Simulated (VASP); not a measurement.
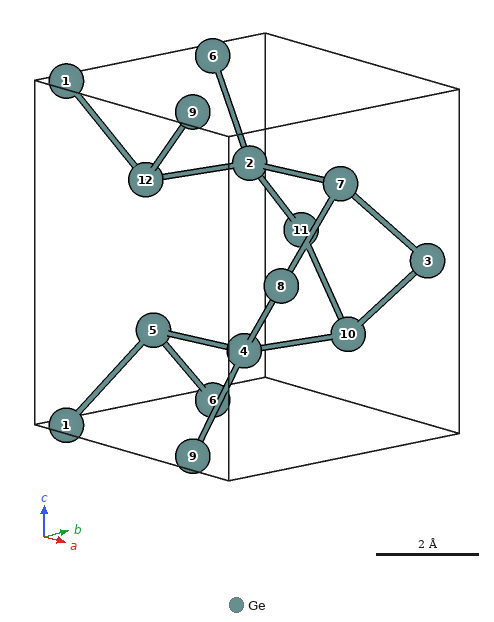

**Figure 1.** The structure as given in the input (ball-and-stick view of the cell of the calculation, seen at an oblique angle; atoms are numbered from 1 in the order of the input). Near neighbours in the crystal (not all of them lie inside the picture): Ge has 4 Ge at 2.44 to 2.55 Å.

**Geometry relaxation of Ge (part 1 of 5)**

Ge (P4₃2₁2, 12 atoms in the cell), computed with Kohn-Sham DFT of a periodic cell, PBEsol, VASP PAW PBE potentials, recommended, no spin polarisation (VASP 6.6.1).

The structure derives from an entry of the Crystallography Open Database.

INCAR:
```
  ALGO = Fast
  EDIFF = 1E-7
  EDIFFG = -0.01
  ENCUT = 600
  GGA = PS
  IBRION = 2
  ISIF = 3
  ISMEAR = -1
  KPAR = 4
  LASPH = True
  LCHARG = False
  LREAL = False
  LWAVE = False
  NELM = 80
  NSW = 40
  PREC = Accurate
  SIGMA = 0.05
```

KPOINTS:
```
k-points
0
Gamma
  6 6 5
```

POSCAR:
```
Ge
1.0
    5.9300000000      0.0000000000      0.0000000000
    0.0000000000      5.9300000000      0.0000000000
    0.0000000000      0.0000000000      6.9800000000
Ge
12
Direct
    0.0750000000      0.0750000000      0.0000000000
    0.4250000000      0.5750000000      0.7500000000
    0.9250000000      0.9250000000      0.5000000000
    0.5750000000      0.4250000000      0.2500000000
    0.1667000000      0.3750000000      0.2500000000
    0.1250000000      0.6667000000      0.0000000000
    0.8333000000      0.6250000000      0.7500000000
    0.8750000000      0.3333000000      0.5000000000
    0.6667000000      0.1250000000      0.0000000000
    0.6250000000      0.8333000000      0.2500000000
    0.3333000000      0.8750000000      0.5000000000
    0.3750000000      0.1667000000      0.7500000000
```

Machine: 4 threads of AMD EPYC (Zen 5), 192 GiB of memory available, shared host.

Run as:
```bash
cat potpaw_PBE.64/Ge_d/POTCAR > POTCAR
mpirun -np 4 vasp_std > vasp.out
```

OSZICAR:
```
N       E                     dE             d eps       ncg     rms          rms(c)
DAV:   1     0.250730488188E+04    0.25073E+04   -0.74738E+04  6828   0.519E+03
DAV:   2     0.490469646341E+03   -0.20168E+04   -0.19597E+04  6000   0.127E+03
DAV:   3     0.133924984071E+02   -0.47708E+03   -0.46201E+03  6008   0.313E+02
DAV:   4    -0.542354918912E+02   -0.67628E+02   -0.64395E+02  6764   0.114E+02
DAV:   5    -0.583072504942E+02   -0.40718E+01   -0.40089E+01  6832   0.295E+01    0.763E+00
RMM:   6    -0.579028044249E+02    0.40445E+00   -0.10803E+00  6730   0.496E+00    0.423E+00
RMM:   7    -0.577141470956E+02    0.18866E+00   -0.52282E-01  6744   0.334E+00    0.439E-01
RMM:   8    -0.577200501891E+02   -0.59031E-02   -0.11116E-01  6829   0.183E+00    0.323E-01
RMM:   9    -0.577235666405E+02   -0.35165E-02   -0.34068E-02  7984   0.783E-01    0.330E-01
RMM:  10    -0.577244547010E+02   -0.88806E-03   -0.45195E-03  6735   0.376E-01    0.118E-01
RMM:  11    -0.577240969201E+02    0.35778E-03   -0.21826E-03  6749   0.283E-01    0.323E-02
RMM:  12    -0.577241476757E+02   -0.50756E-04   -0.72009E-04  8077   0.106E-01    0.226E-02
RMM:  13    -0.577241502408E+02   -0.25651E-05   -0.98876E-05  8661   0.334E-02    0.203E-02
RMM:  14    -0.577241385352E+02    0.11706E-04   -0.33474E-05  6720   0.287E-02    0.170E-02
RMM:  15    -0.577241370270E+02    0.15081E-05   -0.82320E-06  7204   0.120E-02    0.921E-03
RMM:  16    -0.577241358520E+02    0.11750E-05   -0.36314E-06  6774   0.100E-02    0.357E-03
RMM:  17    -0.577241357195E+02    0.13252E-06   -0.14379E-06  6535   0.571E-03    0.805E-04
RMM:  18    -0.577241356873E+02    0.32171E-07   -0.30721E-07  4500   0.266E-03
   1 F= -.57724136E+02 E0= -.57723901E+02  d E =-.577241E+02
       N       E                     dE             d eps       ncg     rms          rms(c)
DAV:   1    -0.579238273521E+02   -0.19969E+00   -0.50643E+01  7744   0.345E+01    0.255E+00
RMM:   2    -0.578789135996E+02    0.44914E-01   -0.10087E+00  6721   0.711E+00    0.137E+00
RMM:   3    -0.578430889965E+02    0.35825E-01   -0.21253E-01  6728   0.293E+00    0.218E-01
RMM:   4    -0.578494975000E+02   -0.64085E-02   -0.87347E-02  8451   0.140E+00    0.154E-01
RMM:   5    -0.578498580667E+02   -0.36057E-03   -0.55943E-03  8570   0.346E-01    0.127E-01
RMM:   6    -0.578499389788E+02   -0.80912E-04   -0.21935E-03  6728   0.363E-01    0.709E-02
RMM:   7    -0.578497876638E+02    0.15131E-03   -0.66780E-04  6773   0.178E-01    0.107E-02
RMM:   8    -0.578497976466E+02   -0.99828E-05   -0.13541E-04  8541   0.536E-02    0.136E-02
RMM:   9    -0.578497989231E+02   -0.12765E-05   -0.10994E-05  7068   0.147E-02    0.135E-02
RMM:  10    -0.578497992900E+02   -0.36692E-06   -0.29806E-06  6856   0.712E-03    0.158E-02
RMM:  11    -0.578497971143E+02    0.21758E-05   -0.21570E-06  6726   0.989E-03    0.245E-02
RMM:  12    -0.578497960223E+02    0.10919E-05   -0.19319E-06  6499   0.110E-02    0.176E-02
RMM:  13    -0.578497962391E+02   -0.21672E-06   -0.17446E-06  6511   0.981E-03    0.432E-03
RMM:  14    -0.578497962676E+02   -0.28584E-07   -0.39177E-07  4196   0.274E-03
   2 F= -.57849796E+02 E0= -.57849473E+02  d E =-.125661E+00
       N       E                     dE             d eps       ncg     rms          rms(c)
DAV:   1    -0.578539865759E+02   -0.41903E-02   -0.14427E+00  6440   0.539E+00    0.436E-01
RMM:   2    -0.578530286684E+02    0.95791E-03   -0.32481E-02  6721   0.120E+00    0.237E-01
RMM:   3    -0.578521032994E+02    0.92537E-03   -0.80298E-03  6755   0.539E-01    0.345E-02
RMM:   4    -0.578523912006E+02   -0.28790E-03   -0.35600E-03  8395   0.306E-01    0.314E-02
RMM:   5    -0.578524098716E+02   -0.18671E-04   -0.23547E-04  8563   0.736E-02    0.278E-02
RMM:   6    -0.578524134608E+02   -0.35892E-05   -0.89456E-05  6725   0.742E-02    0.173E-02
RMM:   7    -0.578524045594E+02    0.89014E-05   -0.25573E-05  6782   0.347E-02    0.365E-03
RMM:   8    -0.578524047329E+02   -0.17349E-06   -0.51361E-06  7995   0.116E-02    0.228E-03
RMM:   9    -0.578524048088E+02   -0.75906E-07   -0.68881E-07  5171   0.375E-03
   3 F= -.57852405E+02 E0= -.57852058E+02  d E =-.128269E+00
       N       E                     dE             d eps       ncg     rms          rms(c)
DAV:   1    -0.579409490720E+02   -0.88544E-01   -0.87939E+00  7200   0.126E+01    0.191E+00
RMM:   2    -0.579136878246E+02    0.27261E-01   -0.37758E-01  6721   0.514E+00    0.120E+00
RMM:   3    -0.578822601525E+02    0.31428E-01   -0.98480E-02  6721   0.168E+00    0.145E-01
RMM:   4    -0.578839239800E+02   -0.16638E-02   -0.24962E-02  7573   0.943E-01    0.969E-02
RMM:   5    -0.578843043708E+02   -0.38039E-03   -0.54215E-03  8190   0.340E-01    0.591E-02
RMM:   6    -0.578843352046E+02   -0.30834E-04   -0.50701E-04  6886   0.122E-01    0.119E-02
RMM:   7    -0.578843534749E+02   -0.18270E-04   -0.20561E-04  8374   0.605E-02    0.884E-03
RMM:   8    -0.578843544987E+02   -0.10238E-05   -0.12794E-05  8130   0.133E-02    0.349E-03
RMM:   9    -0.578843547253E+02   -0.22659E-06   -0.22884E-06  5231   0.451E-03    0.163E-03
RMM:  10    -0.578843547846E+02   -0.59266E-07   -0.35919E-07  4489   0.253E-03
   4 F= -.57884355E+02 E0= -.57884116E+02  d E =-.319500E-01
       N       E                     dE             d eps       ncg     rms          rms(c)
DAV:   1    -0.579376709434E+02   -0.53316E-01   -0.66133E+00  6508   0.110E+01    0.165E+00
RMM:   2    -0.579163404151E+02    0.21331E-01   -0.27832E-01  6721   0.444E+00    0.104E+00
RMM:   3    -0.578926765064E+02    0.23664E-01   -0.72808E-02  6721   0.145E+00    0.125E-01
RMM:   4    -0.578939219537E+02   -0.12454E-02   -0.18539E-02  7570   0.816E-01    0.838E-02
RMM:   5    -0.578941990777E+02   -0.27712E-03   -0.39362E-03  8172   0.292E-01    0.508E-02
RMM:   6    -0.578942206069E+02   -0.21529E-04   -0.35724E-04  6862   0.106E-01    0.992E-03
RMM:   7    -0.578942343561E+02   -0.13749E-04   -0.15800E-04  8303   0.536E-02    0.780E-03
RMM:   8    -0.578942351167E+02   -0.76056E-06   -0.92673E-06  7916   0.120E-02    0.332E-03
RMM:   9    -0.578942352835E+02   -0.16685E-06   -0.16559E-06  5124   0.418E-03    0.157E-03
RMM:  10    -0.578942353360E+02   -0.52511E-07   -0.25954E-07  4450   0.248E-03
   5 F= -.57894235E+02 E0= -.57894036E+02  d E =-.418305E-01
       N       E                     dE             d eps       ncg     rms          rms(c)
DAV:   1    -0.578947743763E+02   -0.53909E-03   -0.69112E-02  6396   0.113E+00    0.169E-01
RMM:   2    -0.578945511049E+02    0.22327E-03   -0.29077E-03  6721   0.454E-01    0.105E-01
RMM:   3    -0.578943062874E+02    0.24482E-03   -0.74211E-04  6723   0.147E-01    0.123E-02
RMM:   4    -0.578943217521E+02   -0.15465E-04   -0.20455E-04  7913   0.823E-02    0.875E-03
RMM:   5    -0.578943239774E+02   -0.22253E-05   -0.30535E-05  8341   0.248E-02    0.540E-03
RMM:   6    -0.578943243002E+02   -0.32278E-06   -0.27981E-06  6768   0.959E-03    0.798E-04
RMM:   7    -0.578943243525E+02   -0.52325E-07   -0.98772E-07  5515   0.452E-03
   6 F= -.57894324E+02 E0= -.57894127E+02  d E =-.419195E-01
       N       E                     dE             d eps       ncg     rms          rms(c)
DAV:   1    -0.579065978878E+02   -0.12274E-01   -0.10420E+00  9296   0.512E+00    0.588E-01
RMM:   2    -0.578999525677E+02    0.66453E-02   -0.18419E-02  6735   0.955E-01    0.310E-01
RMM:   3    -0.578976417894E+02    0.23108E-02   -0.78077E-03  6751   0.530E-01    0.529E-02
RMM:   4    -0.578976939846E+02   -0.52195E-04   -0.18258E-03  7221   0.248E-01    0.434E-02
RMM:   5    -0.578977410706E+02   -0.47086E-04   -0.54942E-04  8313   0.104E-01    0.322E-02
RMM:   6    -0.578977500598E+02   -0.89892E-05   -0.83174E-05  6718   0.683E-02    0.155E-02
RMM:   7    -0.578977458339E+02    0.42259E-05   -0.24625E-05  6768   0.346E-02    0.166E-03
RMM:   8    -0.578977466227E+02   -0.78883E-06   -0.80970E-06  7813   0.129E-02    0.255E-03
RMM:   9    -0.578977467557E+02   -0.13293E-06   -0.69883E-07  5136   0.386E-03    0.217E-03
RMM:  10    -0.578977470268E+02   -0.27111E-06   -0.17412E-07  3709   0.272E-03    0.970E-04
RMM:  11    -0.578977469911E+02    0.35681E-07   -0.42398E-08  3545   0.130E-03
   7 F= -.57897747E+02 E0= -.57897559E+02  d E =-.342264E-02
       N       E                     dE             d eps       ncg     rms          rms(c)
DAV:   1    -0.579828155379E+02   -0.85069E-01   -0.92242E+00  8504   0.149E+01    0.177E+00
RMM:   2    -0.579242148642E+02    0.58601E-01   -0.17972E-01  6734   0.292E+00    0.933E-01
RMM:   3    -0.579037184942E+02    0.20496E-01   -0.72449E-02  6746   0.158E+00    0.160E-01
RMM:   4    -0.579042917022E+02   -0.57321E-03   -0.17888E-02  7161   0.805E-01    0.129E-01
RMM:   5    -0.579048240068E+02   -0.53230E-03   -0.60755E-03  8544   0.347E-01    0.985E-02
RMM:   6    -0.579048741028E+02   -0.50096E-04   -0.87390E-04  6711   0.220E-01    0.504E-02
RMM:   7    -0.579048327217E+02    0.41381E-04   -0.24169E-04  6738   0.113E-01    0.504E-03
RMM:   8    -0.579048395831E+02   -0.68614E-05   -0.68148E-05  8189   0.378E-02    0.839E-03
RMM:   9    -0.579048403594E+02   -0.77635E-06   -0.59364E-06  7222   0.109E-02    0.696E-03
RMM:  10    -0.579048409548E+02   -0.59538E-06   -0.10679E-06  6226   0.600E-03    0.121E-03
RMM:  11    -0.579048410864E+02   -0.13159E-06   -0.34341E-07  4095   0.329E-03    0.265E-03
RMM:  12    -0.579048409582E+02    0.12822E-06   -0.10695E-07  3771   0.293E-03    0.130E-03
RMM:  13    -0.579048409334E+02    0.24796E-07   -0.99212E-08  3715   0.202E-03
   8 F= -.57904841E+02 E0= -.57904676E+02  d E =-.105166E-01
       N       E                     dE             d eps       ncg     rms          rms(c)
DAV:   1    -0.582035837435E+02   -0.29874E+00   -0.36096E+01  7236   0.284E+01    0.356E+00
RMM:   2    -0.579775351684E+02    0.22605E+00   -0.81614E-01  6733   0.601E+00    0.187E+00
RMM:   3    -0.578974789621E+02    0.80056E-01   -0.30419E-01  6744   0.310E+00    0.332E-01
RMM:   4    -0.579009631476E+02   -0.34842E-02   -0.82368E-02  7024   0.180E+00    0.266E-01
RMM:   5    -0.579038908461E+02   -0.29277E-02   -0.31450E-02  8642   0.812E-01    0.206E-01
RMM:   6    -0.579040854004E+02   -0.19455E-03   -0.45886E-03  6707   0.502E-01    0.109E-01
RMM:   7    -0.579038684515E+02    0.21695E-03   -0.11669E-03  6715   0.256E-01    0.127E-02
RMM:   8    -0.579038997982E+02   -0.31347E-04   -0.30527E-04  8368   0.823E-02    0.205E-02
RMM:   9    -0.579039018819E+02   -0.20837E-05   -0.20171E-05  7181   0.197E-02    0.191E-02
RMM:  10    -0.579039026734E+02   -0.79155E-06   -0.40959E-06  7115   0.105E-02    0.836E-03
RMM:  11    -0.579039036200E+02   -0.94659E-06   -0.17262E-06  6706   0.976E-03    0.828E-03
RMM:  12    -0.579039032356E+02    0.38440E-06   -0.44106E-07  4724   0.388E-03    0.477E-03
RMM:  13    -0.579039031029E+02    0.13279E-06    0.90703E-09  3596   0.204E-03    0.301E-03
RMM:  14    -0.579039028731E+02    0.22973E-06    0.62256E-08  3680   0.212E-03    0.139E-04
RMM:  15    -0.579039028380E+02    0.35157E-07   -0.44984E-08  3840   0.199E-03
   9 F= -.57903903E+02 E0= -.57903776E+02  d E =-.957849E-02
       N       E                     dE             d eps       ncg     rms          rms(c)
DAV:   1    -0.580000238652E+02   -0.96121E-01   -0.11136E+01  8400   0.179E+01    0.191E+00
RMM:   2    -0.579305586102E+02    0.69465E-01   -0.19254E-01  6734   0.329E+00    0.100E+00
RMM:   3    -0.579062916992E+02    0.24267E-01   -0.78841E-02  6755   0.178E+00    0.170E-01
RMM:   4    -0.579066693990E+02   -0.37770E-03   -0.18244E-02  7394   0.737E-01    0.143E-01
RMM:   5    -0.579069768208E+02   -0.30742E-03   -0.46080E-03  8311   0.301E-01    0.108E-01
RMM:   6    -0.579069591727E+02    0.17648E-04   -0.80019E-04  6718   0.216E-01    0.531E-02
RMM:   7    -0.579069398858E+02    0.19287E-04   -0.23258E-04  6793   0.105E-01    0.459E-03
RMM:   8    -0.579069476583E+02   -0.77725E-05   -0.74702E-05  8409   0.378E-02    0.735E-03
RMM:   9    -0.579069478168E+02   -0.15847E-06   -0.53638E-06  7124   0.949E-03    0.478E-03
RMM:  10    -0.579069470130E+02    0.80377E-06   -0.11511E-06  6518   0.680E-03    0.374E-03
RMM:  11    -0.579069472612E+02   -0.24819E-06   -0.36788E-07  4070   0.281E-03    0.118E-03
RMM:  12    -0.579069472913E+02   -0.30032E-07   -0.10677E-07  3740   0.223E-03
  10 F= -.57906947E+02 E0= -.57906801E+02  d E =-.126229E-01
       N       E                     dE             d eps       ncg     rms          rms(c)
DAV:   1    -0.579082537547E+02   -0.13065E-02   -0.13973E-01  6384   0.156E+00    0.115E-01
RMM:   2    -0.579082419881E+02    0.11767E-04   -0.23152E-03  6732   0.349E-01    0.709E-02
RMM:   3    -0.579081658225E+02    0.76166E-04   -0.68571E-04  6750   0.160E-01    0.104E-02
RMM:   4    -0.579081875260E+02   -0.21703E-04   -0.27923E-04  8186   0.931E-02    0.831E-03
RMM:   5    -0.579081896717E+02   -0.21457E-05   -0.26752E-05  8505   0.238E-02    0.714E-03
RMM:   6    -0.579081890752E+02    0.59654E-06   -0.55281E-06  6696   0.177E-02    0.334E-03
RMM:   7    -0.579081889300E+02    0.14524E-06   -0.13869E-06  6708   0.820E-03    0.488E-04
RMM:   8    -0.579081889759E+02   -0.45955E-07   -0.31872E-07  4071   0.326E-03
  11 F= -.57908189E+02 E0= -.57908040E+02  d E =-.124168E-02
       N       E                     dE             d eps       ncg     rms          rms(c)
DAV:   1    -0.579119727939E+02   -0.37839E-02   -0.12598E+00  7304   0.471E+00    0.346E-01
RMM:   2    -0.579118671242E+02    0.10567E-03   -0.20964E-02  6732   0.105E+00    0.212E-01
RMM:   3    -0.579111980987E+02    0.66903E-03   -0.61720E-03  6768   0.479E-01    0.304E-02
RMM:   4    -0.579114012464E+02   -0.20315E-03   -0.25049E-03  8207   0.276E-01    0.249E-02
RMM:   5    -0.579114220201E+02   -0.20774E-04   -0.22846E-04  8527   0.696E-02    0.214E-02
RMM:   6    -0.579114225373E+02   -0.51725E-06   -0.49691E-05  6717   0.536E-02    0.109E-02
RMM:   7    -0.579114193981E+02    0.31392E-05   -0.12693E-05  6769   0.253E-02    0.148E-03
RMM:   8    -0.579114195997E+02   -0.20159E-06   -0.26599E-06  6905   0.996E-03    0.121E-03
RMM:   9    -0.579114195096E+02    0.90073E-07   -0.72422E-07  5989   0.618E-03
  12 F= -.57911420E+02 E0= -.57911261E+02  d E =-.447222E-02
       N       E                     dE             d eps       ncg     rms          rms(c)
DAV:   1    -0.579178083387E+02   -0.63887E-02   -0.50502E+00  6956   0.952E+00    0.693E-01
RMM:   2    -0.579175281851E+02    0.28015E-03   -0.85359E-02  6732   0.212E+00    0.423E-01
RMM:   3    -0.579149177135E+02    0.26105E-02   -0.24630E-02  6807   0.954E-01    0.583E-02
RMM:   4    -0.579157374234E+02   -0.81971E-03   -0.98042E-03  8208   0.541E-01    0.493E-02
RMM:   5    -0.579158181299E+02   -0.80707E-04   -0.85252E-04  8523   0.136E-01    0.424E-02
RMM:   6    -0.579158270330E+02   -0.89031E-05   -0.19439E-04  6718   0.106E-01    0.228E-02
RMM:   7    -0.579158118270E+02    0.15206E-04   -0.50275E-05  6759   0.512E-02    0.294E-03
RMM:   8    -0.579158124477E+02   -0.62074E-06   -0.11151E-05  6864   0.205E-02    0.250E-03
RMM:   9    -0.579158124775E+02   -0.29770E-07   -0.33920E-06  6654   0.131E-02    0.182E-03
RMM:  10    -0.579158123338E+02    0.14371E-06   -0.19091E-06  7273   0.845E-03    0.863E-04
RMM:  11    -0.579158124331E+02   -0.99302E-07   -0.46008E-07  4738   0.348E-03
  13 F= -.57915812E+02 E0= -.57915633E+02  d E =-.886514E-02
       N       E                     dE             d eps       ncg     rms          rms(c)
DAV:   1    -0.579218383423E+02   -0.60260E-02   -0.20315E+01  6560   0.195E+01    0.139E+00
RMM:   2    -0.579225919317E+02   -0.75359E-03   -0.36006E-01  6731   0.435E+00    0.840E-01
RMM:   3    -0.579128501883E+02    0.97417E-02   -0.99979E-02  6900   0.191E+00    0.110E-01
RMM:   4    -0.579160579377E+02   -0.32077E-02   -0.37249E-02  8140   0.104E+00    0.965E-02
RMM:   5    -0.579163790362E+02   -0.32110E-03   -0.32977E-03  8542   0.270E-01    0.830E-02
RMM:   6    -0.579164296134E+02   -0.50577E-04   -0.71475E-04  6721   0.201E-01    0.469E-02
RMM:   7    -0.579163644094E+02    0.65204E-04   -0.19432E-04  6747   0.101E-01    0.580E-03
RMM:   8    -0.579163662841E+02   -0.18747E-05   -0.44583E-05  6822   0.419E-02    0.528E-03
RMM:   9    -0.579163671200E+02   -0.83591E-06   -0.14226E-05  6778   0.268E-02    0.358E-03
```

Timing: the PBEsol cell relaxation behind this (12 atoms in its input) took 42 min on 4 MPI ranks of AMD EPYC 9R45 (Zen 5). The machine was shared with other jobs, which can slow a run.
